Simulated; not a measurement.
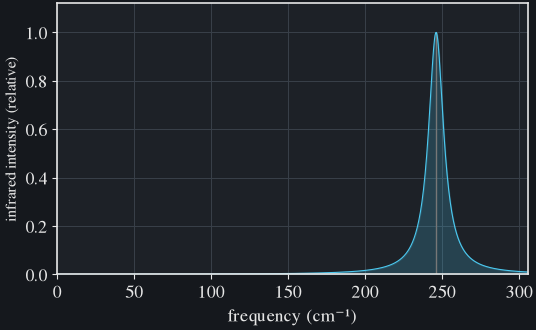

The figure shows the infrared spectrum of the zone-centre phonons. Lines are broadened by Lorentzians of 12 cm⁻¹ full width; the spectrum is scaled to its strongest line. These are zero-field (TO) frequencies; inactive modes don't show.

Computed with an electronic-structure code: perturbation theory at the zone centre of a relaxed insulator, optical modes (intensities summed over a level), dielectric tensors and Born charges, a negative frequency is imaginary, spin-unpolarised plane waves. Level: PBEsol.

**For which of these solids was it computed?**
A. TiO₂, Fm-3m (No. 225), 9.1 Å³/atom
B. NaCl, P6_3/mmc (No. 194), 22.0 Å³/atom
C. ZrO₂, Fm-3m (No. 225), 10.8 Å³/atom

C, ZrO₂: strongest line at 246.2, highest clear line at 246.2 cm⁻¹. The others give: NaCl, strongest line at 162.6, highest clear line at 172.1 cm⁻¹; TiO₂, strongest line at 13.2, highest clear line at 13.2 cm⁻¹.

Cost: 3 timed runs behind this (PBEsol phonon) needed 10 to 44 s of wall time each, on 2 threads of Arm Neoverse V1 or Arm Neoverse V2. The hosts were shared, so the times are rough. The program was a development build.
